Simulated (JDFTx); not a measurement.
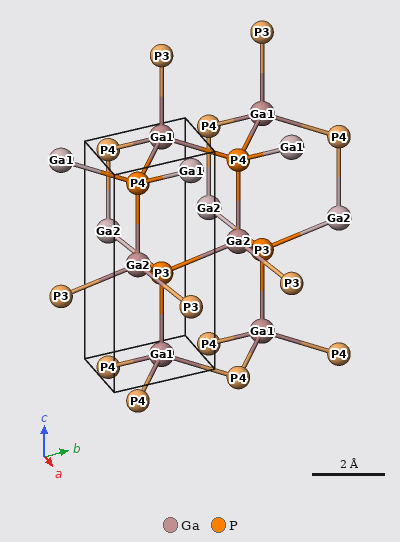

Fig. 1: The structure as given in the input (ball-and-stick view of the cell of the calculation, repeated 1 × 2 × 1, seen slightly off an axis; neighbours outside the cell are drawn fainter; atoms are numbered from 1 in the order of the input).

Geometry relaxation, with input and output: GaP (part 1 of 2)

System: GaP (4 atoms in the cell).
Method: Kohn-Sham DFT of a periodic cell, PBEsol, PseudoDojo-SR-PBEsol-0.4.1-standard, no spin polarisation (JDFTx 1.7.0 (patched build)).

The structure derives from a Materials Project entry.

Output
```
*************** JDFTx 1.7.0 (patched build) ***************

Input parsed successfully to the following command list (including defaults):
[... the input with its defaults ...]

---------- Setting up symmetries ----------

Found 24 point-group symmetries of the bravais lattice
Found 12 space-group symmetries with basis
Applied RMS atom displacement 4.19145e-10 bohrs to make symmetries exact.

---------- Initializing the Grid ----------
R =
[       7.2598      -3.6299            0  ]
[            0      6.28717            0  ]
[            0            0      11.9675  ]
unit cell volume = 546.24
G =
[   0.865477   0.499683         -0  ]
[          0   0.999366          0  ]
[          0         -0    0.52502  ]
Minimum fftbox size, Smin = [  60  60  100  ]
Chosen fftbox size, S = [  60  60  100  ]

---------- Initializing tighter grid for wavefunction operations ----------
R =
[       7.2598      -3.6299            0  ]
[            0      6.28717            0  ]
[            0            0      11.9675  ]
unit cell volume = 546.24
G =
[   0.865477   0.499683         -0  ]
[          0   0.999366          0  ]
[          0         -0    0.52502  ]
Minimum fftbox size, Smin = [  44  44  72  ]
Chosen fftbox size, S = [  48  48  72  ]

---------- Exchange Correlation functional ----------
Initalized PBEsol GGA exchange.
Initalized PBEsol GGA correlation.

---------- Setting up pseudopotentials ----------
Width of ionic core gaussian charges (only for fluid interactions / plotting) set to 0

Reading pseudopotential file 'pseudo/Ga.upf':
  'Ga' pseudopotential, 'PBESOL' functional
  Generated using ONCVPSP code by D. R. Hamann
  13 valence electrons, 3 orbitals, 6 projectors, 1001 radial grid points, with lMax = 2
    3D    l: 2   occupation: 10.0   eigenvalue: -0.704192
    4S    l: 0   occupation:  2.0   eigenvalue: -0.329374
    4P    l: 1   occupation:  1.0   eigenvalue: -0.094479
  Core radius for overlap checks: 1.84 bohrs.

Reading pseudopotential file 'pseudo/P.upf':
  'P' pseudopotential, 'PBESOL' functional
  Generated using ONCVPSP code by D. R. Hamann
  5 valence electrons, 2 orbitals, 6 projectors, 1001 radial grid points, with lMax = 2
    3S    l: 0   occupation:  2.0   eigenvalue: -0.511448
    3P    l: 1   occupation:  3.0   eigenvalue: -0.201377
  Core radius for overlap checks: 1.66 bohrs.

Initialized 2 species with 4 total atoms.

Folded 1 k-points by 6x6x3 to 108 k-points.

---------- Setting up k-points, bands, fillings ----------
Adding inversion symmetry to k-mesh for non-inversion-symmetric unit cell.
Reduced to 14 k-points under symmetry.
Computing the number of bands and number of electrons
Calculating initial fillings.
nElectrons:  36.000000   nBands: 25   nStates: 14

----- Setting up reduced wavefunction bases (one per k-point) -----
average nbasis = 6597.954 , ideal nbasis = 6600.354

---------- Setting up ewald sum ----------
Optimum gaussian width for ewald sums = 2.588379 bohr.
Real space sum over 1089 unit cells with max indices [  5  5  4  ]
Reciprocal space sum over 2873 terms with max indices [  6  6  8  ]

---------- Allocating electronic variables ----------
Initializing wave functions:  linear combination of atomic orbitals
Ga pseudo-atom occupations:   s ( 2 )  p ( 1 )  d ( 10 )
P pseudo-atom occupations:   s ( 2 )  p ( 3 )
	FillingsUpdate:  mu: +0.330063858  nElectrons: 36.000000
LCAOMinimize: Iter:   0  F: -147.4757467111639073  |grad|_K:  2.423e-03  alpha:  1.000e+00
	FillingsUpdate:  mu: +0.318542769  nElectrons: 36.000000
LCAOMinimize: Iter:   1  F: -147.4911386088619452  |grad|_K:  5.289e-05  alpha:  4.976e-01  linmin: -2.104e-01  cgtest:  6.991e-01
LCAOMinimize: Encountered beta<0, resetting CG.
	FillingsUpdate:  mu: +0.318396389  nElectrons: 36.000000
LCAOMinimize: Iter:   2  F: -147.4911479388623547  |grad|_K:  1.571e-05  alpha:  6.534e-01  linmin: -3.824e-04  cgtest:  8.564e-03
	FillingsUpdate:  mu: +0.318483361  nElectrons: 36.000000
LCAOMinimize: Iter:   3  F: -147.4911488276840146  |grad|_K:  5.915e-07  alpha:  7.046e-01  linmin: -1.898e-03  cgtest: -6.378e-02
	FillingsUpdate:  mu: +0.318482281  nElectrons: 36.000000
LCAOMinimize: Iter:   4  F: -147.4911488292129604  |grad|_K:  1.032e-07  alpha:  8.551e-01  linmin:  4.654e-05  cgtest: -1.153e-02
LCAOMinimize: Converged (|Delta F|<1.000000e-06 for 2 iters).

--------- Lattice Minimization ---------

-------- Electronic minimization -----------
Will mix electronic density at each iteration.
	FillingsUpdate:  mu: +0.318482281  nElectrons: 36.000000
	FillingsUpdate:  mu: +0.298619768  nElectrons: 36.000000
SCF: Cycle:  0   F: -147.585408496103582   dF: -9.426e-02   |Residual|: 7.375e-02   |deigs|: 3.911e-02
	FillingsUpdate:  mu: +0.299567514  nElectrons: 36.000000
SCF: Cycle:  1   F: -147.588358157448567   dF: -2.950e-03   |Residual|: 4.286e-02   |deigs|: 5.673e-03
	FillingsUpdate:  mu: +0.303328941  nElectrons: 36.000000
SCF: Cycle:  2   F: -147.588896277938318   dF: -5.381e-04   |Residual|: 6.358e-03   |deigs|: 5.650e-03
	FillingsUpdate:  mu: +0.303340592  nElectrons: 36.000000
SCF: Cycle:  3   F: -147.588920802902095   dF: -2.452e-05   |Residual|: 2.886e-03   |deigs|: 5.877e-04
	FillingsUpdate:  mu: +0.303898280  nElectrons: 36.000000
SCF: Cycle:  4   F: -147.588927482403989   dF: -6.680e-06   |Residual|: 8.400e-04   |deigs|: 6.777e-04
	FillingsUpdate:  mu: +0.303878226  nElectrons: 36.000000
SCF: Cycle:  5   F: -147.588928985053258   dF: -1.503e-06   |Residual|: 3.034e-04   |deigs|: 1.224e-04
	FillingsUpdate:  mu: +0.303908930  nElectrons: 36.000000
SCF: Cycle:  6   F: -147.588929597014157   dF: -6.120e-07   |Residual|: 7.164e-05   |deigs|: 8.604e-05
	FillingsUpdate:  mu: +0.303906116  nElectrons: 36.000000
SCF: Cycle:  7   F: -147.588929848154862   dF: -2.511e-07   |Residual|: 4.714e-05   |deigs|: 7.581e-05
	FillingsUpdate:  mu: +0.303908044  nElectrons: 36.000000
SCF: Cycle:  8   F: -147.588929958193631   dF: -1.100e-07   |Residual|: 1.754e-05   |deigs|: 7.291e-05
	FillingsUpdate:  mu: +0.303907935  nElectrons: 36.000000
SCF: Cycle:  9   F: -147.588930007144853   dF: -4.895e-08   |Residual|: 8.492e-06   |deigs|: 5.342e-05
	FillingsUpdate:  mu: +0.303907490  nElectrons: 36.000000
SCF: Cycle: 10   F: -147.588930031399400   dF: -2.425e-08   |Residual|: 6.033e-06   |deigs|: 1.048e-04
	FillingsUpdate:  mu: +0.303907092  nElectrons: 36.000000
SCF: Cycle: 11   F: -147.588930041097740   dF: -9.698e-09   |Residual|: 4.652e-06   |deigs|: 6.337e-05
	FillingsUpdate:  mu: +0.303907139  nElectrons: 36.000000
SCF: Cycle: 12   F: -147.588930046367352   dF: -5.270e-09   |Residual|: 5.604e-06   |deigs|: 4.247e-05
	FillingsUpdate:  mu: +0.303907121  nElectrons: 36.000000
SCF: Cycle: 13   F: -147.588930048809516   dF: -2.442e-09   |Residual|: 2.340e-06   |deigs|: 3.401e-05
	FillingsUpdate:  mu: +0.303907023  nElectrons: 36.000000
SCF: Cycle: 14   F: -147.588930050171911   dF: -1.362e-09   |Residual|: 3.117e-06   |deigs|: 8.478e-05
	FillingsUpdate:  mu: +0.303906923  nElectrons: 36.000000
SCF: Cycle: 15   F: -147.588930050637487   dF: -4.656e-10   |Residual|: 2.206e-06   |deigs|: 4.438e-05
	FillingsUpdate:  mu: +0.303906846  nElectrons: 36.000000
SCF: Cycle: 16   F: -147.588930050926507   dF: -2.890e-10   |Residual|: 1.575e-06   |deigs|: 2.998e-05
SCF: Converged (|Delta E|<1.000000e-09 for 2 iters).

Setting wave functions to eigenvectors of Hamiltonian
# Lattice vectors:
R =
[       7.2598      -3.6299            0  ]
[            0      6.28717            0  ]
[            0            0      11.9675  ]
unit cell volume = 546.24

# Strain tensor in Cartesian coordinates:
[            0            0            0  ]
[            0            0            0  ]
[            0            0            0  ]

# Stress tensor in Cartesian coordinates [Eh/a0^3]:
[  1.66904e-05            0            0  ]
[            0  1.66904e-05            0  ]
[            0            0   1.9049e-05  ]

# Ionic positions in lattice coordinates:
ion Ga   0.333333333333333   0.666666666666667   0.000054490000000 1
ion Ga   0.666666666666667   0.333333333333333   0.500054490000000 1
ion P   0.333333333333333   0.666666666666667   0.373945510000000 1
ion P   0.666666666666667   0.333333333333333   0.873945510000000 1

# Forces in Cartesian coordinates:
force Ga   0.000000000000000  -0.000000000000000   0.000003347868923 1
force Ga   0.000000000000000  -0.000000000000000   0.000003347868923 1
force P   0.000000000000000   0.000000000000000  -0.000005165774249 1
force P  -0.000000000000000   0.000000000000000  -0.000005165774249 1

# Energy components:
   Eewald =      -96.3911332708820368
       EH =       52.2727225256062482
     Eloc =     -133.2696561042772032
      Enl =      -74.0414707199023923
      Exc =      -45.5251791994351507
 Exc_core =       19.0135165413428595
       KE =      130.3522701821237035
-------------------------------------
     Etot =     -147.5889300454239503
       TS =        0.0000000055025444
-------------------------------------
        F =     -147.5889300509265070

LatticeMinimize: Iter:   0  F: -147.588930050926507  |grad|_K:  2.027e-03

#--- Lowdin population analysis ---
# oxidation-state Ga +0.097 +0.097
# oxidation-state P -0.052 -0.052

-------- Electronic minimization -----------
Will mix electronic density at each iteration.
	FillingsUpdate:  mu: +0.303906846  nElectrons: 36.000000
	FillingsUpdate:  mu: +0.304134293  nElectrons: 36.000000
SCF: Cycle:  0   F: -147.588934016281172   dF: -4.264e-07   |Residual|: 7.386e-05   |deigs|: 2.922e-05
	FillingsUpdate:  mu: +0.304129863  nElectrons: 36.000000
SCF: Cycle:  1   F: -147.588934023622841   dF: -7.342e-09   |Residual|: 3.258e-05   |deigs|: 2.751e-05
	FillingsUpdate:  mu: +0.304126163  nElectrons: 36.000000
SCF: Cycle:  2   F: -147.588934025228980   dF: -1.606e-09   |Residual|: 1.381e-05   |deigs|: 2.245e-05
	FillingsUpdate:  mu: +0.304126173  nElectrons: 36.000000
SCF: Cycle:  3   F: -147.588934025421452   dF: -1.925e-10   |Residual|: 1.242e-05   |deigs|: 1.788e-05
	FillingsUpdate:  mu: +0.304125882  nElectrons: 36.000000
SCF: Cycle:  4   F: -147.588934025477243   dF: -5.579e-11   |Residual|: 5.172e-06   |deigs|: 1.839e-05
SCF: Converged (|Delta E|<1.000000e-09 for 2 iters).

Setting wave functions to eigenvectors of Hamiltonian
LatticeMinimize: 	Wolfe criterion not satisfied: alpha: 1  (E-E0)/|gdotd0|: -0.967487  gdotd/gdotd0: 0.927961 (taking cubic step)

-------- Electronic minimization -----------
Will mix electronic density at each iteration.
	FillingsUpdate:  mu: +0.304125882  nElectrons: 36.000000
	FillingsUpdate:  mu: +0.304580524  nElectrons: 36.000000
SCF: Cycle:  0   F: -147.588941075029453   dF: -1.708e-06   |Residual|: 1.508e-04   |deigs|: 2.388e-05
	FillingsUpdate:  mu: +0.304571630  nElectrons: 36.000000
SCF: Cycle:  1   F: -147.588941103849038   dF: -2.882e-08   |Residual|: 6.475e-05   |deigs|: 3.672e-05
	FillingsUpdate:  mu: +0.304564408  nElectrons: 36.000000
SCF: Cycle:  2   F: -147.588941110382763   dF: -6.534e-09   |Residual|: 2.709e-05   |deigs|: 2.894e-05
	FillingsUpdate:  mu: +0.304564376  nElectrons: 36.000000
SCF: Cycle:  3   F: -147.588941111168566   dF: -7.858e-10   |Residual|: 2.417e-05   |deigs|: 1.725e-05
	FillingsUpdate:  mu: +0.304563728  nElectrons: 36.000000
SCF: Cycle:  4   F: -147.588941111368143   dF: -1.996e-10   |Residual|: 7.780e-06   |deigs|: 1.766e-05
SCF: Converged (|Delta E|<1.000000e-09 for 2 iters).

Setting wave functions to eigenvectors of Hamiltonian
# Lattice vectors:
R =
[      7.25683     -3.62841            0  ]
[            0       6.2846            0  ]
[            0            0      11.9619  ]
unit cell volume = 545.538

# Strain tensor in Cartesian coordinates:
[ -0.000409271            0            0  ]
[            0 -0.000409271            0  ]
[            0            0   -0.0004671  ]

# Stress tensor in Cartesian coordinates [Eh/a0^3]:
[  1.30278e-05            0            0  ]
[            0  1.30278e-05            0  ]
[            0            0  1.49317e-05  ]

# Ionic positions in lattice coordinates:
ion Ga   0.333333333333333   0.666666666666667   0.000055557205488 1
ion Ga   0.666666666666667   0.333333333333333   0.500055557205488 1
ion P   0.333333333333333   0.666666666666667   0.373944442794512 1
ion P   0.666666666666667   0.333333333333333   0.873944442794512 1

# Forces in Cartesian coordinates:
force Ga   0.000000000000000   0.000000000000000  -0.000001515316974 1
force Ga   0.000000000000000  -0.000000000000000  -0.000001515316974 1
force P  -0.000000000000000   0.000000000000000  -0.000002197570060 1
force P  -0.000000000000000  -0.000000000000000  -0.000002197570060 1

# Energy components:
   Eewald =      -96.4324368064771562
       EH =       52.2500509762176790
     Eloc =     -133.2076298830456835
      Enl =      -74.0394552927650125
      Exc =      -45.5265174083054731
 Exc_core =       19.0135165777439425
       KE =      130.3535307306932793
-------------------------------------
     Etot =     -147.5889411059384599
       TS =        0.0000000054296746
-------------------------------------
        F =     -147.5889411113681433

LatticeMinimize: Iter:   1  F: -147.588941111368143  |grad|_K:  1.583e-03  alpha:  3.000e+00  linmin: -9.994e-01

#--- Lowdin population analysis ---
# oxidation-state Ga +0.097 +0.097
# oxidation-state P -0.052 -0.052
```

Launch command: `jdftx -c 1 -i GaP.in -o GaP.out`.
